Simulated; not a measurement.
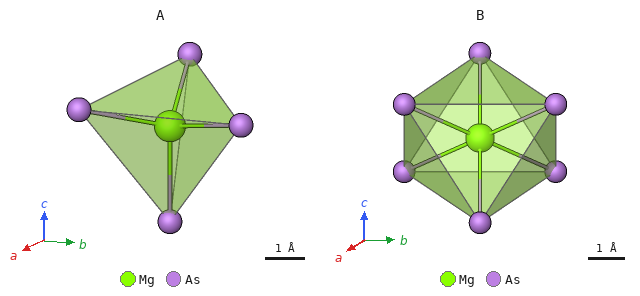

Coordination polyhedra in Mg₃As₂ (P-3m1). Shape measures S are computed against regular polyhedra or, for capped shapes, the nearer of the equal-edge and equal-bond forms. Source: coordinates from a relaxation with DFT, PBE, plane waves, PAW.

> Name each polyhedron.

A. Mg2 site, MgAs4: an essentially ideal tetrahedron (coordination number 4, S = 0.04; next best see-saw, S = 9.7); mean bond 2.66 Å.
B. Mg1 site, MgAs6: a slightly distorted octahedron (coordination number 6, S = 0.29; next best trigonal prism, S = 16.5); mean bond 2.93 Å.

Time and hardware: the PBE relaxation behind this (5 atoms in its input) needed 22 s of wall time on one thread of AMD EPYC 7R13 (Zen 3). The host was shared, and the program was a development build.
